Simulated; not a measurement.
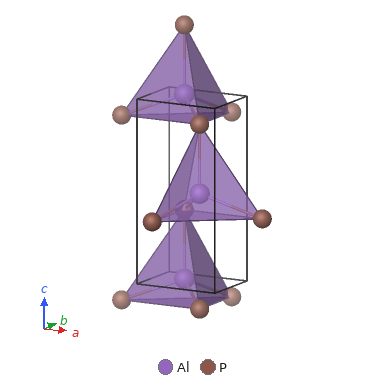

System: AlP, space group P6_3mc (No. 186). The picture shows the conventional cell.

Input file:
```
crystal:
  lattice:
    - [3.8436361923, 0.0, 0.0]
    - [-1.9218180962, 3.3286865854, 0.0]
    - [0.0, 0.0, 6.3116119455]
  atoms:
    - { symbol: Al, position: [0.3333333333, 0.6666666667, 0.0001367797] }
    - { symbol: Al, position: [0.6666666667, 0.3333333333, 0.5001367797] }
    - { symbol: P, position: [0.3333333333, 0.6666666667, 0.3748632203] }
    - { symbol: P, position: [0.6666666667, 0.3333333333, 0.8748632203] }
basis:
  ecutwfc: 420
kpoints:
  mp_grid: { grid: [12, 12, 4] }
hamiltonian:
  xc: pbe
scf:
  occupations: { method: fixed }
output:
  eigenvalues: true
phonons:
  method: dfpt
  dielectric: true
  rigid_motions: translations
  eigenvectors: true
```

Launched with:
```bash
dft run input.yaml --threads 1 --pin off --max-ram 3072MiB --backend cpu --events-out ev --progress --plain --runs-dir out
```

Calculation: harmonic phonon frequencies at the zone centre with atoms at rest in the given cell, without the long-range term of polar modes, the three translations left out, imaginary frequencies are negative; plane waves with PAW datasets, Γ-centred k mesh. Level: PBE, no spin polarisation.

```json
{"setting": "wave cutoff", "value": "420 eV"}
{"setting": "k mesh", "value": "12×12×4"}
{"setting": "occupations", "value": "fixed"}
{"setting": "pressure", "value": "3 GPa"}
{"setting": "phonon method", "value": "linear response"}
```

Describe the result: the zone-centre optical phonon frequencies (the three acoustic modes are left out).

No frequency is imaginary, so the structure is stable to these displacements (zone-boundary modes weren't tested here). The highest mode lies at 443.1 cm⁻¹ (without the field of polar modes). The optical modes lie at 99.3 (×2), 337.5, 406.3, 429.7 (×2), 437.5, 443.1 (×2) cm⁻¹.

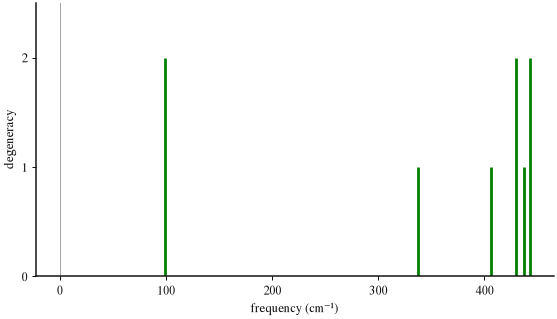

Caveats: response not fully shown to be converged on the k mesh.

Time and hardware: the PBE phonon run behind this took 2.9 min (wall time) on one thread of Arm Neoverse V1, with a peak memory of 0.91 GiB. The host was shared with other jobs. The program was a development build.
